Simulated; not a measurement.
A periodic structure is given below.

```
Zr O
1.0
     3.92218    0.00000    0.00000
     0.00000    3.92218    0.00000
     0.00000    0.00000   10.24313
Zr O
4 8
Cartesian
  0.0000 0.0000 0.0000
  0.0000 1.9611 2.5608
  1.9611 1.9611 5.1216
  1.9611 0.0000 7.6823
  1.9611 1.9611 3.0262
  0.0000 0.0000 2.0954
  0.0000 1.9611 4.6562
  0.0000 1.9611 0.4654
  0.0000 0.0000 8.1477
  1.9611 1.9611 7.2169
  1.9611 0.0000 9.7777
  1.9611 0.0000 5.5870
```

> Describe what this structure looks like.

The material is ZrO2. The atoms follow space group I4_1/amd (No. 141); the Bravais lattice is body-centred tetragonal. This arrangement goes by the name anatase. The cell has 12 atoms, namely 4 Zr, 8 O. The coordination shell of Zr holds six O at 2.02 to 2.10 Å. Each O atom is coordinated by three Zr at 2.02 to 2.10 Å. Not all metal-metal contacts are counted. The bonds build a three-dimensional framework.

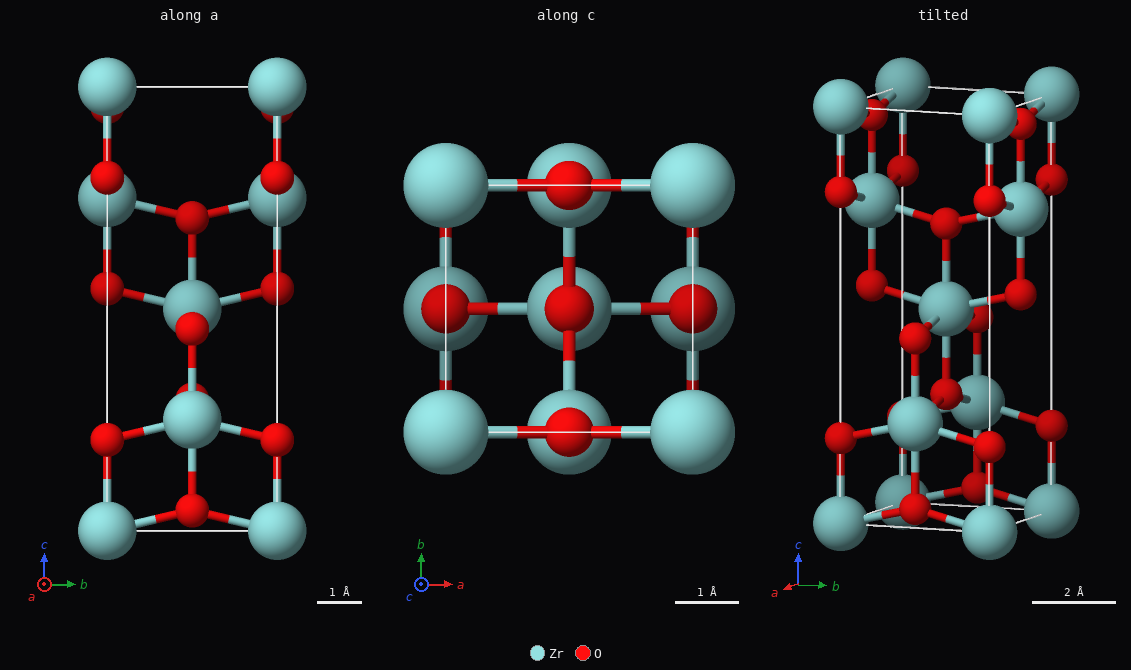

An orthographic ball-and-stick view of the structure, along the a axis, along the c axis and slightly off an axis. The outline marks the conventional unit cell.

The model was built from a structure listed in the Materials Project. Earlier steps of the study, as a rule a relaxation of our own, may have changed the cell and positions, so they can lie some per cent off the listed ones. It was run through an electronic-structure code as a DFT input.

At this level of theory the run's own cell isn't at rest (compressed, at 12 GPa), so its distances can differ from those at equilibrium, the more so the softer the solid.

Time and hardware: the run behind this (6 atoms in its input, 2 SCF iterations) needed 31 s of wall time on one thread of Intel Xeon at 2.5 GHz (Skylake/Cascade Lake), with a peak memory of 0.41 GiB. Launch command: `dft run input.yaml --threads 1 --pin off --max-ram 2560MiB --backend cpu --events-out ev --progress --plain --runs-dir out`. The host was shared, and the program was a development build.
